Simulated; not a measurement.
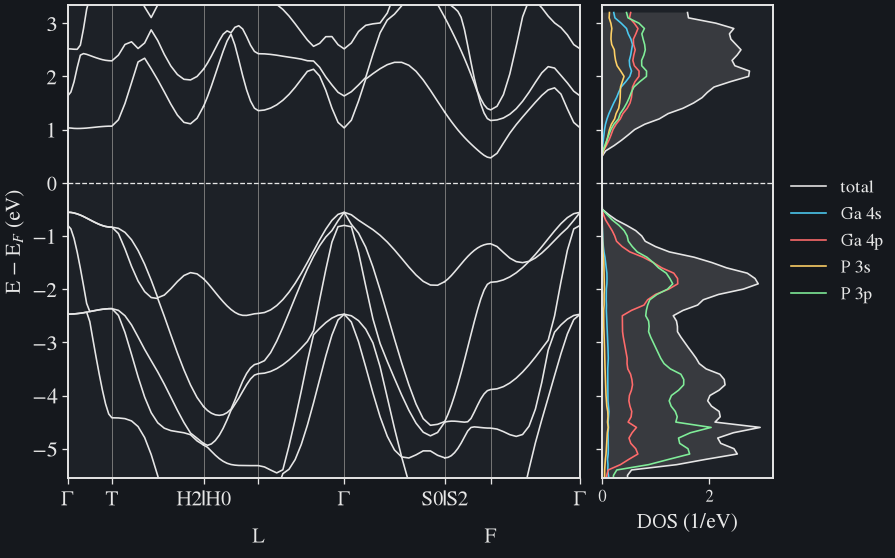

Write a caption that states what the plot shows.

Band structure and density of states of GaP, space group R-3m, 4 atoms in the cell. Computed with an electronic-structure code: DFT r2SCAN, scalar-relativistic, plane waves, PAW, no spin polarisation, 9×9×9 k mesh, 500 eV cutoff, Gaussian smearing of 0.02 eV. Energies are counted from the Fermi level. The partial curves are projected on Löwdin-orthogonalised atomic shells.

A semiconductor. The gap along this path is 1.02 eV and indirect, from the valence-band top at Γ to the conduction-band bottom at F; the smallest direct gap is 1.59 eV, at Γ. Two bands meet at the valence-band top at Γ: it is doubly degenerate (spin aside). The top valence band spans 1.9 eV and the lowest conduction band 2.3 eV. The direct gaps are 1.61 eV at F, 1.90 eV at T and 1.59 eV at Γ.

The r2SCAN single point behind this (4 atoms in its input) took 1.7 min (wall time) on one thread (processor not recorded). The program was a development build.
